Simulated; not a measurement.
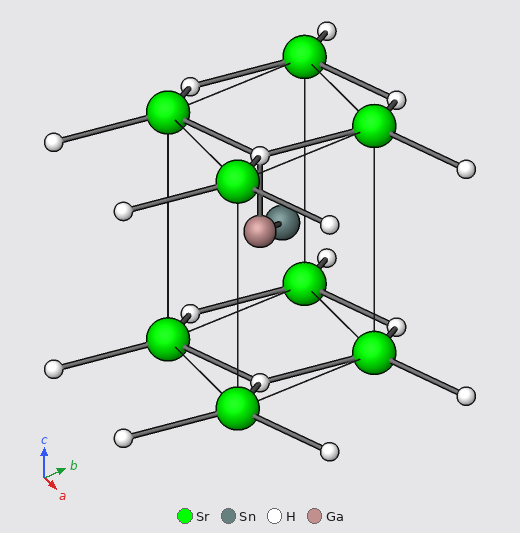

SrGaSnH, space group P3m1 (No. 156), a = 4.451 Å, b = 4.451 Å, c = 5.137 Å, α = 90.00°, β = 90.00°, γ = 120.00°

| site | Wyckoff | x | y | z |
| --- | --- | --- | --- | --- |
| Sr | 1a | 0.0000 | 0.0000 | 0.0023 |
| Sn | 1b | 0.3333 | 0.6667 | 0.4550 |
| H | 1c | 0.6667 | 0.3333 | 0.9326 |
| Ga | 1c | 0.6667 | 0.3333 | 0.5995 |

Source: the geometry relaxed with the program, DFT, PAW plane waves, r2scan, spin-orbit.

> Compute the Voronoi cell of each site (no radii): faces and volume.

```json
{"site": "Sr", "faces above 1 % of the sphere": "15", "volume (Å³)": "24.69", "solid angle by neighbour (%)": "H 52 Sn 33 Ga 15 Sr 0"}
{"site": "Sn", "faces above 1 % of the sphere": "15", "volume (Å³)": "25.67", "solid angle by neighbour (%)": "Ga 52 Sr 33 H 15 Sn 0"}
{"site": "H", "faces above 1 % of the sphere": "11", "volume (Å³)": "18.70", "solid angle by neighbour (%)": "Sr 52 Ga 33 Sn 15 H 0"}
{"site": "Ga", "faces above 1 % of the sphere": "11", "volume (Å³)": "19.09", "solid angle by neighbour (%)": "Sn 52 H 33 Sr 15"}
```

Weighted by multiplicity the volumes add up to the cell volume, 88.1 Å³.

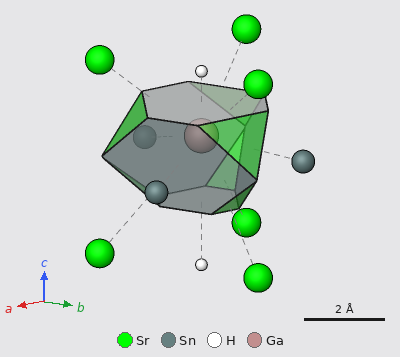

The computed Voronoi cell of Ga, with the neighbours that bound it.

Timing: the run behind this (4 atoms in its input) took 2.1 min on 2 threads of Intel Xeon 6975P-C (Granite Rapids). The command was `dft run input.yaml --threads 2 --pin off --max-ram 3584MiB --backend cpu --events-out ev --progress --plain --runs-dir out`. The host was shared, so the time is rough. The program was a development build.
